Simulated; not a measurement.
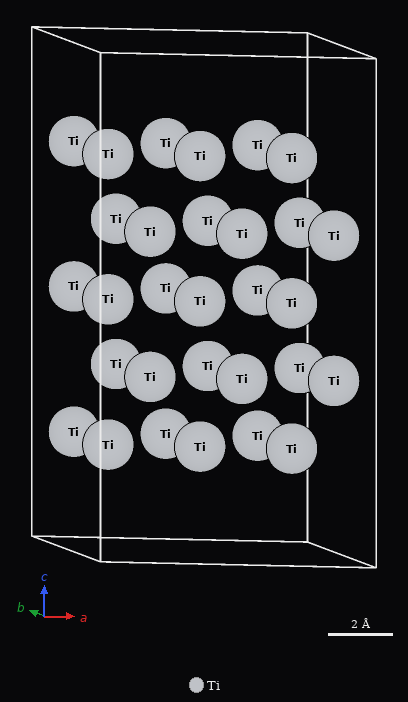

The structure (spheres-only view of the 3 × 2 repeat of the cell, with the vacuum cut short, seen slightly off an axis).

Single-point calculation, with input and output: Ti

System: Ti (slab, 5 atoms in the cell).
Method: DFT PBE, scalar-relativistic, plane waves, PAW, no spin polarisation.

The structure derives from an entry of the Crystallography Open Database. It belongs to a series of runs on one base structure; here: (0 0 1) slab cut from the bulk. Figures and captions count atoms from 1; the log counts them from 0 in places.

### What the program printed
```
Engine: dft, x86_64-unknown-linux-gnu
Pseudopotentials: kind: paw
Pseudopotential: Ti, paw, valence charge 12, recommended cutoff 420 eV (normal), Ti.paw
Functional definition: PBE
  parameter kappa = 0.804
  parameter beta = 0.06672455060314922
  exchange = pbe_x(kappa = kappa, mu = beta*pi^2/3)
  correlation = pbe_c(beta = beta)
Crystal: 5 atoms, lattice volume = 181.718 Å³
Basis set: ecut = 420 eV, 3489 PW (Γ), exchange–correlation on 40×40×360 points (8 copies of the dense FFT grid, shifted against one another)
Bands: 36, of which v1, the nominal top of the filled ones, is band 30 counted from 1 (29 counted from 0)
Symmetry: 6 space group operations
k-points: 19 of 144 (time reversal used)
Non-local potential: Ti, projectors of the file, l = 0: 3, l = 1: 2, l = 2: 3, l = 3: 1
PAW form: soft (Blöchl's): semilocal exchange-correlation on the pseudo side does not see the compensation charge
PAW one-centre angular grid: Ti, 590 points (default); XC on 64 Gauss nodes
Initial density: superposition of atomic densities (neutral atoms: chi_scale 0, normalization atom), corrected by the library's trained network
Initial wavefunctions: pseudopotential atomic-orbital guess
Functional: x = pbe(κ = 0.804, μ = 0.2195149727645171), c = pbe(β = 0.06672455060314922)
SCF iter   1: F=—  HF=-12496.432185 eV  |F-HF|=—  |Δ(HF+E_count)|=         —  Δρ=1.01e-2  dr2=1.76e0  ethr=1.77e-3  p=0.000 e·Å  D=2.00e-13 V/Å  ΔV_dip=-0.00 eV  dr2_dipole=1.77e-6  V_vac-E_F(+/−)=4.13/4.13 eV  ⟨swp⟩=8.7  Hψ=3216  notcnv=0
efield: sawtooth ramp at fractional position 0.9800 (placed from the atoms, in the widest stretch of the axis that holds none; the zero of the levels goes with the place), width 0.0400; the density the first Hamiltonian is built on has a dipole p = 0.000 e·Å; the dipole correction subtracts the counter field D = 2.00e-13 V/Å, which shifts the + side's vacuum level by -0.00 eV against the − side's; the planar-averaged density in the ramp window peaks in size at 1.3e-4 e/Å³
preconditioner: auto → LDOS  [metal: Δε(μ)=0.004 eV  Ē_g=2.130 eV  σ=0.100 eV  W_gap=0.02  n_scr=16 (ndim 8)  ℏωp=12.3 eV  f_vac=0.454  D(μ)=10.83/eV (n_scr^D=126)  β→1.0]
SCF iter   2: F=—  HF=-12496.403261 eV  |F-HF|=—  |Δ(HF+E_count)|=   2.89e-2  Δρ=3.06e-3  dr2=1.61e-2  ethr=1.77e-3  p=-0.000 e·Å  D=-1.14e-5 V/Å  ΔV_dip=0.00 eV  dr2_dipole=3.55e-7  V_vac-E_F(+/−)=4.40/4.40 eV  ⟨swp⟩=1.3  Hψ=849  notcnv=0  defer=3
SCF iter   3: F=—  HF=-12496.402697 eV  |F-HF|=—  |Δ(HF+E_count)|=   5.63e-4  Δρ=1.63e-3  dr2=2.33e-2  ethr=2.68e-5  p=-0.000 e·Å  D=-3.17e-6 V/Å  ΔV_dip=0.00 eV  dr2_dipole=2.00e-7  V_vac-E_F(+/−)=4.43/4.43 eV  ⟨swp⟩=2.6  Hψ=1281  notcnv=0  defer=3
SCF iter   4: F=—  HF=-12496.401929 eV  |F-HF|=—  |Δ(HF+E_count)|=   7.68e-4  Δρ=3.49e-4  dr2=2.69e-4  ethr=2.68e-5  p=-0.000 e·Å  D=-1.69e-6 V/Å  ΔV_dip=0.00 eV  dr2_dipole=1.29e-8  V_vac-E_F(+/−)=4.47/4.47 eV  ⟨swp⟩=1.9  Hψ=753  notcnv=0  defer=3
SCF iter   5: F=—  HF=-12496.401984 eV  |F-HF|=—  |Δ(HF+E_count)|=   5.47e-5  Δρ=2.14e-4  dr2=1.38e-4  ethr=4.48e-7  p=-0.000 e·Å  D=-1.21e-6 V/Å  ΔV_dip=0.00 eV  dr2_dipole=1.07e-10  V_vac-E_F(+/−)=4.48/4.48 eV  ⟨swp⟩=3.2  Hψ=1338  notcnv=0  defer=3
SCF iter   6: F=—  HF=-12496.401997 eV  |F-HF|=—  |Δ(HF+E_count)|=   1.32e-5  Δρ=6.98e-5  dr2=1.31e-5  ethr=2.30e-7  p=0.000 e·Å  D=3.31e-7 V/Å  ΔV_dip=-0.00 eV  dr2_dipole=3.02e-10  V_vac-E_F(+/−)=4.49/4.49 eV  ⟨swp⟩=2.8  Hψ=1180  notcnv=0  defer=3
SCF iter   7: F=—  HF=-12496.402001 eV  |F-HF|=—  |Δ(HF+E_count)|=   4.25e-6  Δρ=2.47e-5  dr2=1.46e-6  ethr=2.19e-8  p=0.000 e·Å  D=5.35e-7 V/Å  ΔV_dip=-0.00 eV  dr2_dipole=2.87e-10  V_vac-E_F(+/−)=4.50/4.50 eV  ⟨swp⟩=2.1  Hψ=919  notcnv=0  defer=3
SCF iter   8: F=-12496.402002 eV  HF=-12496.402002 eV  |F-HF|=7.38e-8  |Δ(HF+E_count)|=   6.85e-7  Δρ=6.23e-6  dr2=6.85e-8  ethr=1.67e-10  p=0.000 e·Å  D=3.76e-7 V/Å  ΔV_dip=-0.00 eV  dr2_dipole=1.95e-11  V_vac-E_F(+/−)=4.50/4.50 eV  ⟨swp⟩=8.4  Hψ=3395  notcnv=0
SCF 1 converged in 8 iterations: F = -12496.402002 eV  dr2 = 6.85e-8
  greatest PAW one-centre occupation: 0.999 electrons in one spin orbital (limit 2), on the Ti atom at site 2 (counted from 0), in its partial waves of l = 0
```

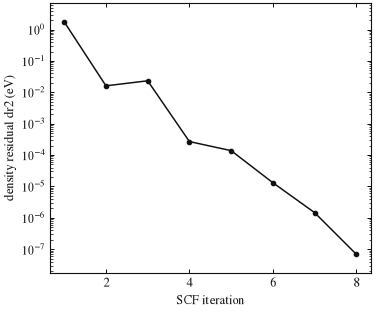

Convergence of the self-consistent field: density residual dr2 against the SCF iteration. The residual falls almost steadily, with no more than small rises.

```
SCF converged after 8 iterations
Free energy (F): -12496.402002 eV
Harris-Foulkes:  -12496.402002 eV  (|F-HF|=7.38e-8)
Internal energy: -12496.347571 eV  (E = F + TS)
E sigma→0 (E₀):  -12496.374786 eV
Entropy (-TS):   -0.054431 eV (-10.886 meV/atom)
Fermi energy:    4.196312 eV
Dipole field:    D = -0.000006 V/Å  (p = -0.000006 e·Å, saw-weighted, corrected)
Work function:   Φ+ = 4.5006 eV   Φ− = 4.5004 eV
Levels:          The Fermi level and band energies are counted from a zero that moves with the ramp; work functions are not
--- Per-component energies (eV) ---
  E_band       = -1337.152848
  E_kinetic    = 1357.812716
  E_local      = -53279.518186  (includes V_loc(G=0)·N_el)
  E_nonlocal   = 42.303749
  E_hartree    = 26001.479660
  E_xc         = -484.375382
  E_vxc        = -605.663854  (∫ρ·V_xc dr)
  E_paw        = -5238.291315  (= ΣΔE_a)
  E_vpaw       = -855.045204  (= ΣTr[D̂ρ^β])
  E_aug_tail   = 0.000581  (compensation charges beyond the density's cutoff)
  E_efield     = 0.000000  (sawtooth field / dipole correction)
  E_vefield    = 0.000000  (∫n·V_field dr)
  E_ewald      = 19104.240607
  E_smearing   = -0.054431  (= −TS)
  E_closure    = -0.000000  (closes the sum)
  Σ components = -12496.402002   (vs F -12496.402002, Δ=0.00e0)
--- Forces (eV/Å), atoms counted from 1 ---
  atom   1  Ti    -0.00000000    -0.00000000     0.55969631
  atom   2  Ti     0.00000000     0.00000000    -0.66196886
  atom   3  Ti    -0.00000000    -0.00000000     0.00000041
  atom   4  Ti     0.00000000    -0.00000000     0.66196789
  atom   5  Ti    -0.00000000     0.00000000    -0.55969368
  max |Σ_I F_I| component: 2.07e-6 eV/Å
--- Stress (GPa, compression-positive) ---
       -1.405134      -0.000000       0.000000
       -0.000000      -1.405134      -0.000000
        0.000000      -0.000000      -1.875116
  P = ⅓ Tr σ = -1.5618 GPa (-15.618 kbar)
--- Band table (eV; the first three rows and the last of 19) ---
  k-point 0: bands = ["-52.7233", "-52.7230", "-52.5611", "-52.5211", "-52.4631", "-29.2005", "-29.1498", "-28.9646", "-28.7324", "-28.6896", "-28.6896", "-28.6895", "-28.6895", "-28.5411", "-28.5377", "-28.5377", "-28.5133", "-28.5133", "-28.4615", "-28.4615", "-1.7052", "-0.9943", "-0.0362", "0.8910", "1.4321", "4.0577", "4.1412", "4.4612", "4.6098", "4.8397", "4.8728", "4.8728", "4.8993", "4.8993", "4.9770", "4.9770"]
  k-point 1: bands = ["-52.7182", "-52.7180", "-52.5551", "-52.5166", "-52.4599", "-29.1886", "-29.1427", "-28.9640", "-28.7551", "-28.7210", "-28.7035", "-28.6973", "-28.6971", "-28.5663", "-28.5632", "-28.5466", "-28.5214", "-28.5201", "-28.4886", "-28.4666", "-1.5143", "-0.8107", "0.1403", "1.0645", "1.5950", "3.9826", "4.1532", "4.2470", "4.5119", "4.6345", "4.6857", "4.7606", "4.8470", "4.9833", "5.0027", "5.1039"]
  k-point 2: bands = ["-52.7043", "-52.7041", "-52.5386", "-52.5045", "-52.4514", "-29.1561", "-29.1241", "-28.9667", "-28.8325", "-28.8036", "-28.7361", "-28.7182", "-28.7179", "-28.6415", "-28.6299", "-28.5706", "-28.5533", "-28.5386", "-28.5352", "-28.4807", "-0.9683", "-0.2928", "0.6266", "1.5338", "2.0254", "3.6842", "3.8256", "4.0682", "4.1087", "4.2997", "4.4231", "4.6736", "4.6757", "5.0277", "5.1397", "5.2440"]
  k-point 18: bands = ["-52.6371", "-52.6371", "-52.4462", "-52.4462", "-52.4229", "-29.0550", "-29.0547", "-29.0421", "-29.0346", "-29.0237", "-29.0208", "-28.8981", "-28.8885", "-28.8864", "-28.8188", "-28.7832", "-28.7325", "-28.7104", "-28.6246", "-28.6066", "2.6330", "2.8457", "2.8896", "2.9248", "2.9464", "2.9631", "3.0345", "3.4443", "3.5420", "4.0035", "4.1878", "4.2607", "4.2911", "4.2986", "4.4561", "4.5072"]
```

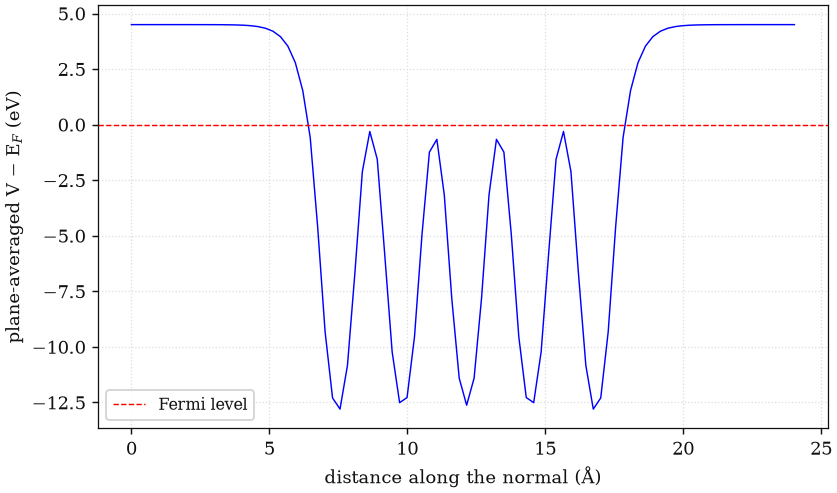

Plane average of the electrostatic potential energy of an electron across the cell, from the Fermi level. The vacuum level lies 4.50 eV above the Fermi level.

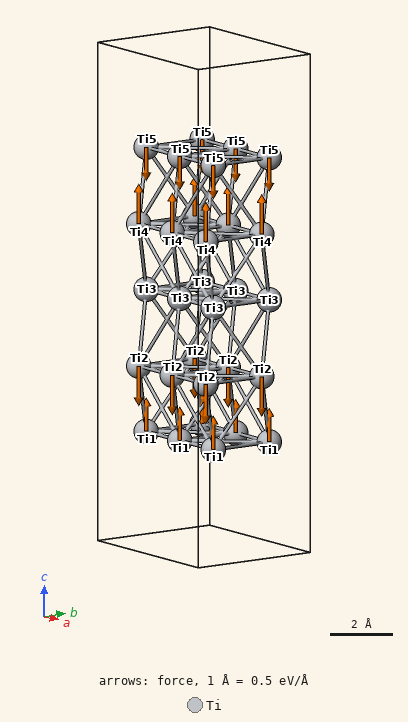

Forces on the atoms as orange arrows (ball-and-stick view of the 3 × 2 repeat of the cell, with the vacuum cut short, seen slightly off an axis; atoms are numbered from 1 in the order of the input). The largest act on Ti2, Ti4 (0.66 eV/Å); Ti1, Ti5 (0.56 eV/Å). The geometry is not a stationary point of this energy.

This output came from the following input.

### The input
```yaml
crystal:
  lattice:
    - [2.9384580613, 0.0, 0.0]
    - [-1.4692290307, 2.5447793291, 0.0]
    - [0.0, 0.0, 24.3012680282]
  atoms:
    - { symbol: Ti, position: [0.3333333333, 0.6666666667, 0.3086258705] }
    - { symbol: Ti, position: [0.6666666667, 0.3333333333, 0.4043129353] }
    - { symbol: Ti, position: [0.3333333333, 0.6666666667, 0.5] }
    - { symbol: Ti, position: [0.6666666667, 0.3333333333, 0.5956870647] }
    - { symbol: Ti, position: [0.3333333333, 0.6666666667, 0.6913741295] }
basis:
  ecutwfc: 420
kpoints:
  mp_grid: { grid: [12, 12, 1] }
hamiltonian:
  xc: pbe
scf:
  occupations: { method: gaussian, width: 0.1 }
output:
  forces: true
  stress: true
  eigenvalues: true
efield:
  axis: 3
  dipole_correction: true
  ramp_width: 0.04
```

Command:
```bash
dft run input.yaml --threads 1 --pin off --max-ram 2560MiB --backend cpu --events-out ev --progress --plain --runs-dir out
```

### Results in brief

- outcome: converged
- electrons treated: 60
- free energy: −12496.4020 eV
- work function, top face: 4.50 eV
- work function, bottom face: 4.50 eV
- Fermi energy: 4.196 eV
- gap on the k-point mesh: none (metallic)
- work function (upper face): 4.50 eV
- largest force (length of the vector): 0.662 eV/Å
- hardware: 1 thread of Oxide Virtual Turin-like (Zen 5), 32 GiB of memory available, shared host
- wall time: 15 s
- peak memory: 0.43 GiB
